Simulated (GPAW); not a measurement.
```
CELL_PARAMETERS angstrom
3.14000 0.00000 0.00000
-1.57000 2.71932 0.00000
0.00000 0.00000 3.48000
ATOMIC_POSITIONS crystal
Hf 0.00000 0.00000 0.00000
B 0.66667 0.33333 0.50000
B 0.33333 0.66667 0.50000
```

Space group P6/mmm; computed pressure about −3 GPa in this cell.

Theory: Kohn-Sham DFT of a periodic cell, PBEsol, PAW data sets made by gpaw-setup for the functional (GPAW).

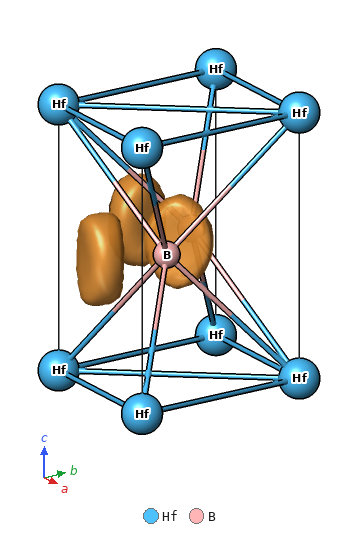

HfB₂. Isosurface of the ELF at 0.75 (orange), seen slightly off an axis. Core shells and regions of very low density are left out. Sticks mark near contacts.

Core electrons are frozen (PAW), and the valence fields are smoothed inside the atomic spheres.

**Describe the localisation domains.**

The surface consists of three regions between bonded B–B atoms (shared pairs), counted in one cell of 3 atoms. Regions shared between cells count once. Along the contacts the grid gives the following. B–B (1.81 Å): the ELF peaks at about 0.85 between the atoms. Hf–B (2.51 Å): the ELF peaks at about 0.60 in the valence shell of B, 0.8 Å from its nucleus, and is about 0.20 at the midpoint; no localised pair shows between them.

Time and hardware: the PBEsol single point behind this (3 atoms in its input) took 51 s of wall time on one thread of AMD EPYC 7R43 (Zen 3). The host was shared, so the time is rough.
